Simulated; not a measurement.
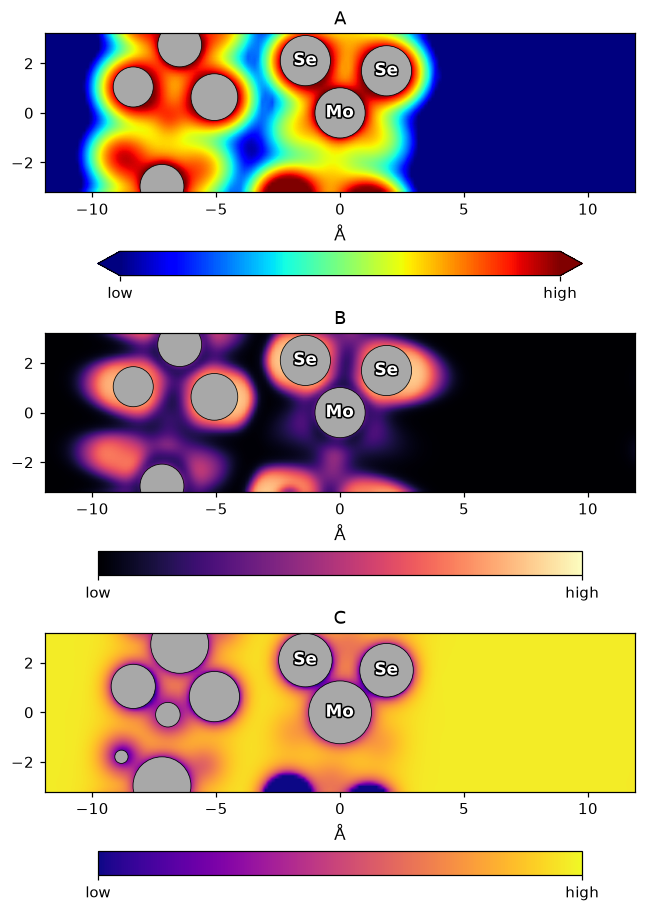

MoSe2: 3 fields on the (111) plane of the conventional cell, with unlabelled colour scales. Grey discs cover the atomic cores.

Space group P-3m1; a cell that goes back to a database of computed crystals (as listed there, or changed since), not necessarily the ambient phase.

Theory: Kohn-Sham DFT of a periodic cell, PBE, built-in PAW.

Match the panels to the quantities (electron localisation function, electrostatic potential energy of an electron and valence pseudo-density).

Panel A: valence pseudo-density. Panel B: electron localisation function. Panel C: electrostatic potential energy of an electron (low next to the atoms, rising into the space between them). From the grid: Mo–Se (2.53 Å): ρ is about 0.53 e/Å³ halfway; the ELF is about 0.50 at the midpoint.

Time and hardware: the PBE single point behind this (6 atoms in its input) took 7.7 s (wall time) on 2 threads of AMD EPYC 7B13 (Zen 3), with a peak memory of 0.67 GiB. The host was shared with other jobs. The program was a development build.
